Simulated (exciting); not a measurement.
**V: 7 runs along one coordinate**

System: V (Im-3m, 1 atom in the cell).
Method: Kohn-Sham DFT of a periodic cell, PBEsol, all-electron LAPW+lo, shipped species files, spin-polarised (exciting sodium).

The 7 runs differ only in the geometry, by an even scaling of the cell at fixed fractional positions. The structure derives from an entry of the Crystallography Open Database.

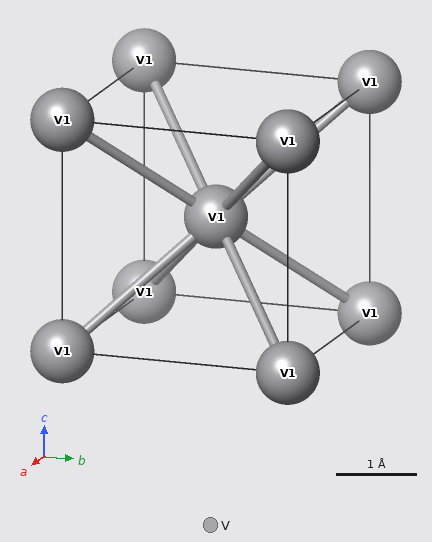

Figure 1. The structure of run 4 (ball-and-stick view of the cell 2 times as large as that of the calculation, set on its symmetry axes, seen slightly off an axis; atoms are numbered from 1 in the order of the input).

## Input of run 4
```
<input>
  <title>V</title>
  <structure speciespath="./" tshift="false">
    <crystal scale="1">
      <basevect>-2.861706756827 2.861706756827 2.861706756827</basevect>
      <basevect>2.861706756827 -2.861706756827 2.861706756827</basevect>
      <basevect>2.861706756827 2.861706756827 -2.861706756827</basevect>
    </crystal>
    <species speciesfile="V.xml" rmt="2">
      <atom coord="0.000000000000 0.000000000000 0.000000000000" bfcmt="0 0 -8"/>
    </species>
  </structure>
  <groundstate do="fromscratch" ngridk="12 12 12" rgkmax="9" gmaxvr="14" lmaxapw="10" lmaxmat="10" lmaxvr="8" xctype="GGA_PBE_SOL" stype="Fermi Dirac" swidth="0.00183747" nempty="20" ValenceRelativity="iora*" epsengy="1e-05" epspot="1e-05" maxscl="90" tforce="true" outputlevel="normal">
    <spin reducebf="0.5"/>
  </groundstate>
</input>
```

Command:
```bash
OMP_NUM_THREADS=1 exciting_smp
```

Lattice vectors (Å) and fractional positions of run 4:
```
  -1.514350    1.514350    1.514350
   1.514350   -1.514350    1.514350
   1.514350    1.514350   -1.514350
V   0.000000  0.000000  0.000000
```

Run 3 has the same physical settings and fractional positions; its lattice vectors (Å) are:
```
  -1.504186    1.504186    1.504186
   1.504186   -1.504186    1.504186
   1.504186    1.504186   -1.504186
```

## Results, with one run withheld

| run | volume per atom (Å³) | free energy per atom, from the lowest run given (meV) |
| --- | --- | --- |
| 1 | 13.058 | 0.00 |
| 2 | 13.336 | 5.96 |
| 3 | 13.613 | ? |
| 4 | 13.891 | 36.45 |
| 5 | 14.169 | 59.50 |
| 6 | 14.447 | 87.51 |
| 7 | 14.725 | 119.65 |

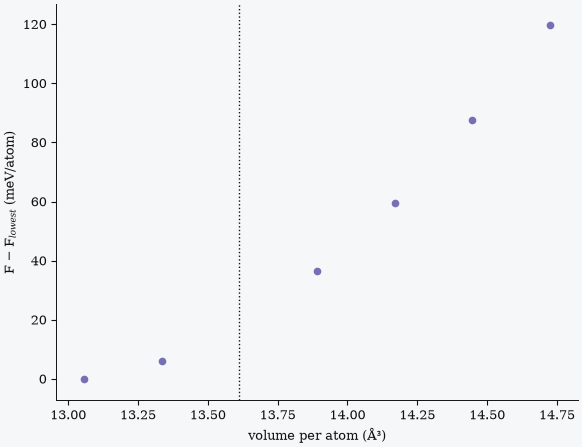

Figure 2. Free energy per atom of the runs given; the dotted line marks run 3.

What should run 3 give?

A cubic polynomial in V^(−2/3) (the Birch–Murnaghan form), fitted to the 6 runs given, misses them by at most 0.09 meV per atom. With x = V^(−2/3) − 0.17284 Å⁻², it reads F = 38.288 − 9210.9 x + 5.5023e+05 x² − 4.2415e+05 x³ (meV per atom). At run 3 it gives 18.30 meV per atom, and the run itself gives 18.31. The fit has no minimum inside this range.

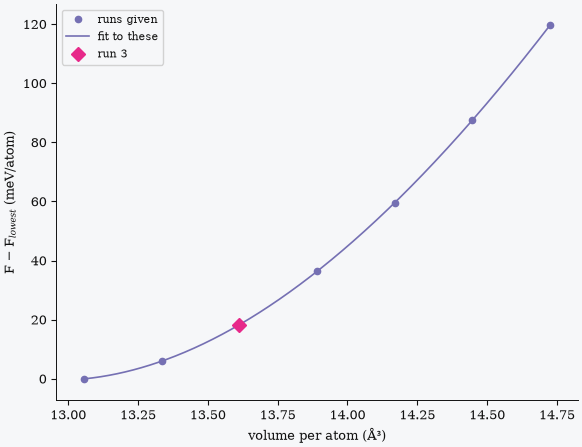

Figure 3. The fit and the withheld run.

## Some lines of the output (run 3)
```
[...]
 Total energy                               :      -948.32606400
 Fermi energy                               :         0.39303610
 DOS at Fermi energy (states/Ha/cell)       :        60.51173025
 Absolute change in total energy   (target) :  0.204704E-04  ( 0.100000E-04)
 Total energy                               :      -948.32606426
 Fermi energy                               :         0.39303609
 DOS at Fermi energy (states/Ha/cell)       :        60.51176954
 Absolute change in total energy   (target) :  0.256533E-06  ( 0.100000E-04)
 Total energy                               :      -948.32606375
 DOS at Fermi energy (states/Ha/cell)       :        60.51174376
 Absolute change in total energy   (target) :  0.510706E-06  ( 0.100000E-04)
 Total energy                               :      -948.32606334
 Fermi energy                               :         0.39303611
 DOS at Fermi energy (states/Ha/cell)       :        60.51172802
```

Notes: Points of doubt noted for this run: forces with spin.

Wall times: PBEsol equation of state (6 runs), 66 to 83 s each; PBEsol single point, 84 s. They ran on one thread of Intel Xeon Platinum 8488C (Sapphire Rapids). The times give a sense of scale, and aren't a controlled comparison. The hosts were shared with other jobs, which can slow a run.
